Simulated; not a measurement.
Here is a crystal structure:

```
Au
1.0
     2.90000    0.00000    0.00000
    -1.45000    2.46124    0.00000
     0.00000    0.00000    4.88000
Au
2
Direct
  0.33333 0.66667 0.75000
  0.66667 0.33333 0.25000
```

What crystal do these data define?

Answer. The element is gold. Strictly the space group is Cmcm (No. 63, within 0.01 Å). It is a distorted form of a primitive hexagonal structure, space group P6_3/mmc (No. 194) within 0.25 Å: hexagonal close-packed (Mg type). The cell holds two atoms. Au is linked to twelve Au in an anticuboctahedral arrangement at 2.86 to 2.95 Å. The bonds build a three-dimensional framework.

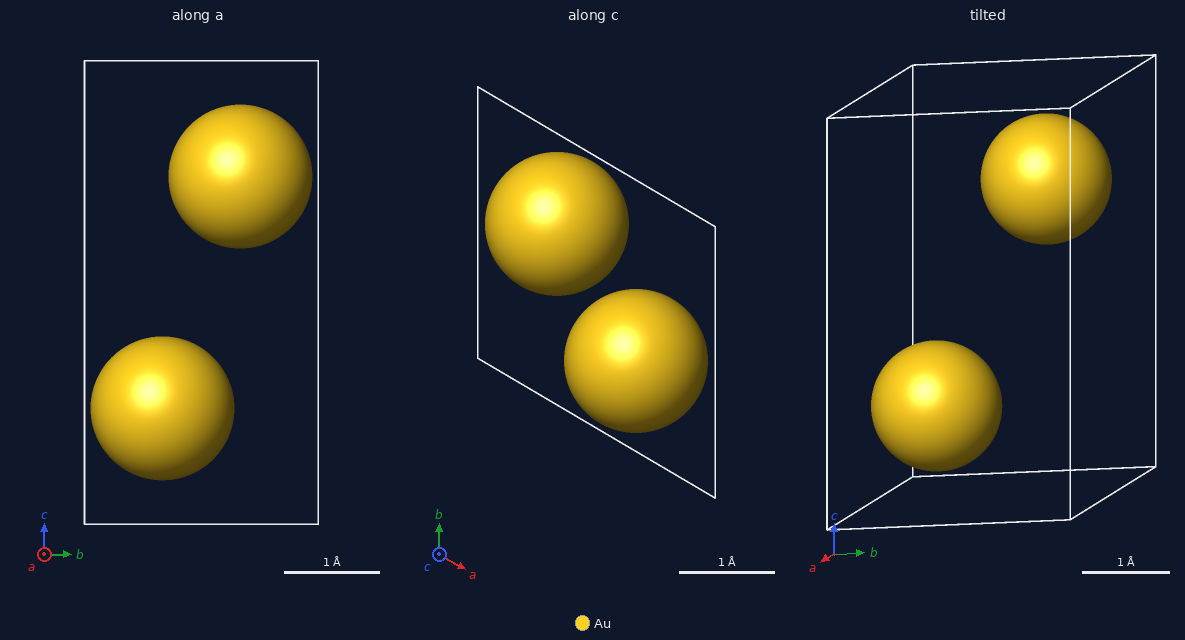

A spheres-only rendering, viewed along the a axis, along the c axis and slightly off an axis. Atoms at the boundary of the unit cell (the box) are drawn once for each face, edge or corner they touch. Colours: gold yellow.

Origin of the cell: a structure as deposited in the Crystallography Open Database. The cell was then strained or its atoms displaced on purpose. It was run through an electronic-structure code as a DFT input.

The r2SCAN single point behind this (2 atoms in its input) took 58 s on one thread of Intel Xeon Platinum 8259CL (Skylake/Cascade Lake), with a peak memory of 0.77 GiB. The host was shared, so the time is rough. The program was a development build.
